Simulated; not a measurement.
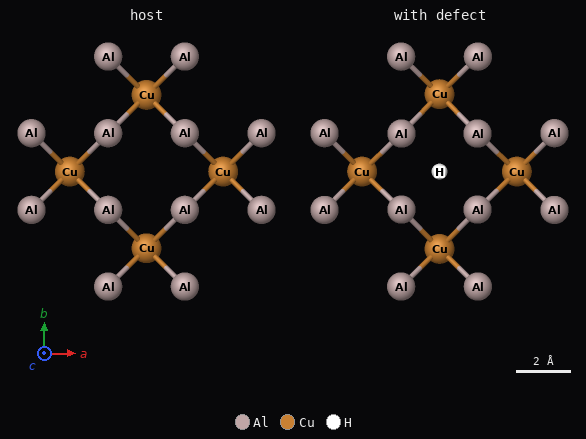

Left: perfect Al2Cu. Right: the same region with one point defect, after relaxing the atoms in a supercell of 24 sites. A ball-and-stick model of the atoms within 5.4 Å of one point, in a slice 3.4 Å thick across the line of sight, seen along the c axis.

Theory: DFT PBE, scalar-relativistic, plane waves, PAW. Settings: plane-wave cutoff 420 eV; k-point mesh 5 × 5 × 5; occupations gaussian; smearing width 0.1 eV; no spin polarisation. The cell is small and the k-mesh coarse, so the numbers are rough. The axes drawn are those of the host's conventional cell.

Question: Which defect is it?

Answer: An extra hydrogen atom is put between the host's atoms (an interstitial).

The charge state of the cell is 0.

Question: How does the lattice respond?

Answer: The H atom starts at a place that has, in the undisturbed host, about 8 Al at 2.50 Å, 6 Cu at 2.89 Å around it and ends with 8 Al at 2.48 Å, 6 Cu at 2.92 Å. Of the host's atoms, a copper atom moves furthest from its site, by 0.03 Å. Relaxing the atoms from the host's sites lowers the energy by 0.03 eV. At a tolerance of 0.02 Å the relaxed supercell has space group Fm-3m.

Wall time of the runs, where recorded: PBE single point (24 atoms), 32 s; PBE relaxation (25 atoms), 1.7 min. They ran on 4 threads of AMD EPYC 7R43 (Zen 3). The times give a sense of scale, and aren't a controlled comparison. The machines were shared with other jobs. The program was a development build.
